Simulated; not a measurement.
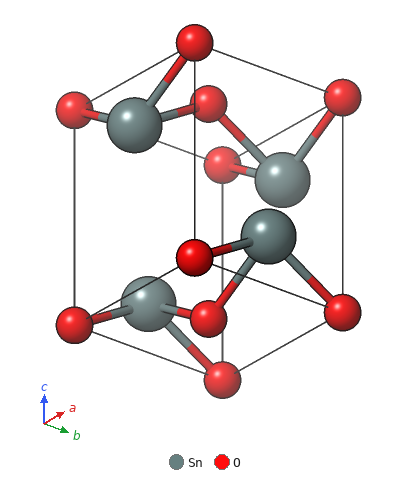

Shown here is a ball-and-stick view of the crystal, taken from a general direction. The wireframe shows the conventional unit cell.

SnO, space group P4/nmm (No. 129), a = 3.95 Å, b = 3.95 Å, c = 5.00 Å, α = 90.00°, β = 90.00°, γ = 90.00°.

Calculation details: DFT PBE, scalar-relativistic, plane waves, PAW; a kinetic-energy cutoff of 420 eV, Brillouin-zone sampling on a 10×10×8 mesh, Gaussian smearing of 0.01 eV, no spin polarisation.

Is it conducting or gapped at this level?

A semiconductor at this level, with a gap of 0.73 eV on the k-mesh (the true edges may lie between mesh points, so the gap can be somewhat smaller).

Starting structure: a structure listed in the Materials Project. It was relaxed with DFT PBE, scalar-relativistic, plane waves, PAW under a constraint or pressure on the cell, so some stress remains.

Run time: the PBE cell relaxation behind this (4 atoms in its input) took 33 s on one thread of Intel Xeon 6975P-C (Granite Rapids), with a peak memory of 0.5 GiB. The host was shared with other jobs. The program was a development build.
